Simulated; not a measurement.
**A point defect in ZrO2: densities and their changes**

Supercell: a = 8.90 Å, b = 8.90 Å, c = 8.90 Å, α = 107.50°, β = 110.54°, γ = 110.40°.

Computed with DFT PBE, scalar-relativistic, plane waves, PAW.

Core electrons are frozen (PAW), so the maps are meaningful between the atoms, not at the nuclei.

Part 1: The defect

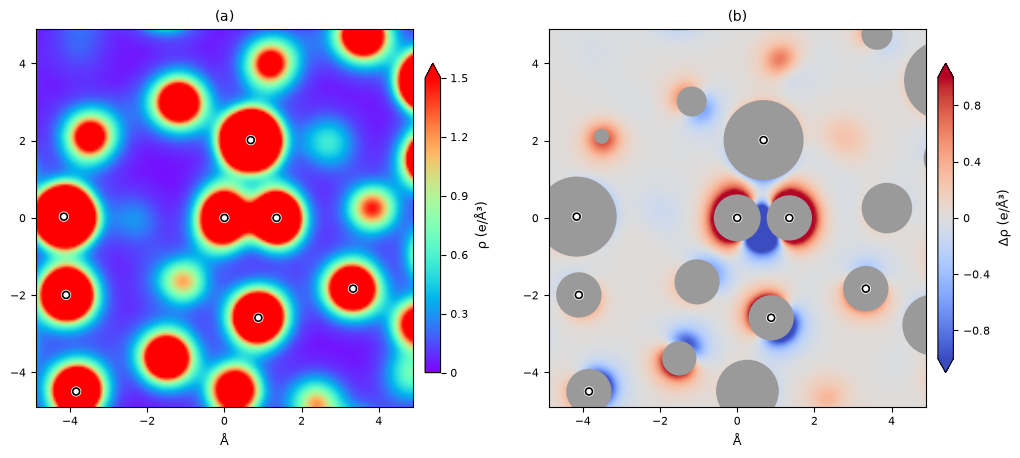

A point defect in ZrO2, in a 48-site supercell (relaxed): (a) valence pseudo-density and (b) its difference from the perfect crystal, on a plane through the defect site (centre) and two of its neighbours; periodic copies of the defect may show near the edges. Circles mark nuclei; grey discs cover the cores in (b).

Host space group Pca2_1; k mesh 2×2×2, Gaussian smearing of 0.05 eV; spin-polarised. Periodic copies of the defect are only 8.9 Å apart, so its states may overlap. The defect started at one place with small seeded moments; other sites and spin states weren't tried.

Which defect is it: a zirconium vacancy, interstitial Li or interstitial N?

Answer. Interstitial N: the cell holds an extra atom off the host sites. Counted by group (filled d shells left out), the cell holds 5 valence electrons more than the perfect one.

Part 2: Spin

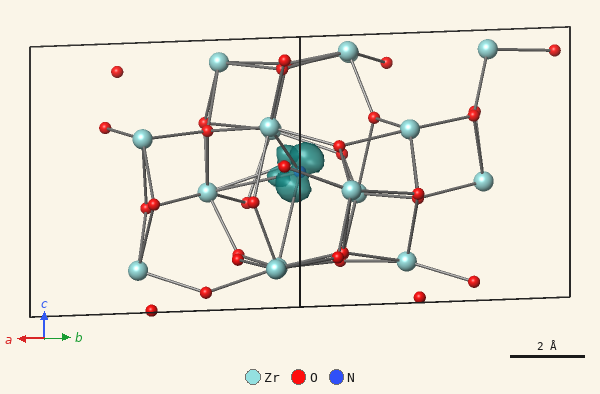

*Interstitial N in ZrO2 (48-site supercell, relaxed). Spin density (up less down): teal surfaces at +0.2, none at −0.2 e/Å³, in the supercell (defect at the centre) seen along [110].*

How large is the moment, and where does it sit?

Answer. The supercell carries 1.0 μB.
- The unpaired spin is localised: about 95 % of it stands above the even share that like atoms far from the site hold, and about 80 % lies on the two atoms within 1.6 Å of the site, out of 49. The largest shares are on the N atom at the site (60 %) and one O atom 1.3 Å from the site (20 %).
- Shares are sums over atomic cells sized by the Bader volumes, so neighbours' cells catch the tails of the central atom's orbitals, and their own moments can be near zero or opposite.

Part 3: States near the Fermi level

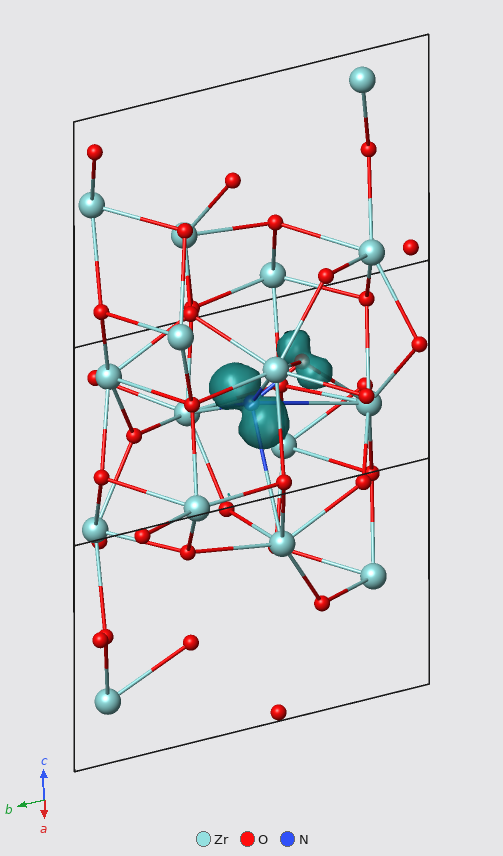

Interstitial N in ZrO2 (48-site supercell, relaxed). Density of the Kohn–Sham states between +0.61 and +0.73 eV from the Fermi level (set midway between the highest filled and lowest empty level), scaled to one electron: teal surface at 0.1 1/Å³, in the supercell (defect at the centre) seen at an oblique angle.

Is this a localised defect state, and where does it sit?

Answer. The state is localised: about 90 % of it stands above the even share that like atoms far from the site hold, and about 65 % lies on the two atoms within 1.6 Å of the site, out of 49. The largest shares are on the N atom at the site (50 %) and one O atom 1.3 Å from the site (20 %). Shares are sums over atomic cells sized by the Bader volumes. Projected on a minimal set of atomic orbitals, a measure other than the cells, its character is N 2p (55 %), O 2p (30 %) and Zr 4d (15 %). The window holds 1 spin-orbital, empty, all of one spin. The perfect supercell's gap on this k mesh is 3.9 eV (semilocal functionals narrow gaps, and a coarse mesh can miss the band edges).

Part 4: Another window

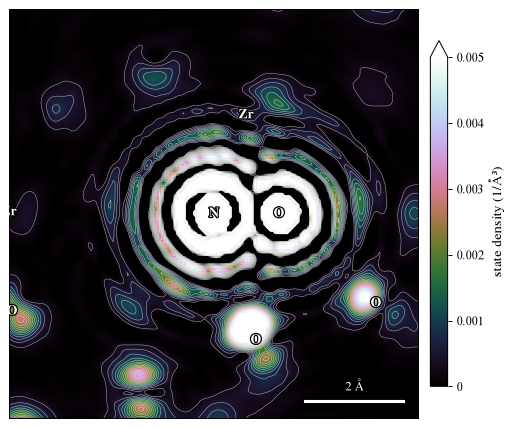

*Interstitial N in ZrO2 (48-site supercell, relaxed). Density of the Kohn–Sham states between −0.71 and −0.61 eV from the Fermi level (set midway between the highest filled and lowest empty level), scaled to one electron: a map on a plane through the defect site (centre) and two of its neighbours; periodic copies of the defect may show near the edges.*

Describe this state.

Answer. The state is localised: about 90 % of it stands above the even share that like atoms far from the site hold, and about 70 % lies on the two atoms within 1.6 Å of the site, out of 49. The largest shares are on the N atom at the site (45 %), one O atom 1.3 Å from the site (20 %) and one O atom 2.6 Å from the site (under 10 %).
- Shares are sums over atomic cells sized by the Bader volumes.
- Projected on a minimal set of atomic orbitals, a measure other than the cells, its character is N 2p (50 %) and O 2p (40 %).
- The window holds 1 spin-orbital, filled, all of one spin.
- The perfect supercell's gap on this k mesh is 3.9 eV (semilocal functionals narrow gaps, and a coarse mesh can miss the band edges).

Part 5: Changing the charge

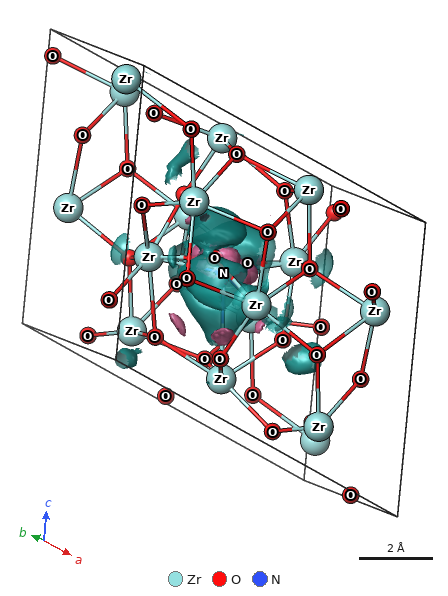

Interstitial N in ZrO2 (48-site supercell, charge −1 at the neutral defect's positions). Change of density from the neutral defect, for each electron added, positive where density is gained: teal surfaces at +0.01 and pink ones at −0.01 1/Å³, in the supercell (defect at the centre) seen slightly off an axis (the regions close to the nuclei are left out). Cores are masked to 1.0 Å (Zr), 0.6 Å (O) and 0.6 Å (N).

Host space group Pca2_1; k mesh 2×2×2, Gaussian smearing of 0.05 eV; spin-polarised; the charge is compensated by a uniform background, with no correction for the cell's size. The N atom has relaxed 1.3 Å away from where it was put; distances are from its end position. Periodic copies of the defect are only 8.9 Å apart, so its states may overlap. The defect started at one place with small seeded moments; other sites and spin states weren't tried.

Where does the charge come from or go?

Answer. The map is the change of the whole density, so it holds the host's screening as well as the carrier: about 30 % of it stands above the even share that like atoms far from the site hold, and about 25 % lies on the two atoms within 1.6 Å of the site, out of 49. The largest shares are on the N atom at the site (20 %) and one O atom 1.3 Å from the site (10 %).
- Shares are sums over atomic cells sized by the Bader volumes.
- The moment goes from 1.0 to 0.0 μB.
- The moment changes by about one μB, so the electron added is of one spin; this alone doesn't say whether it belongs to the defect or to a host band.

Run times: 110 s (neutral defect), 5.3 s (perfect supercell), 66 s (state densities) and 110 s (charged defect), on 4 threads of Intel(R) Xeon(R) 6975P-C (Granite Rapids), with other jobs on the host.
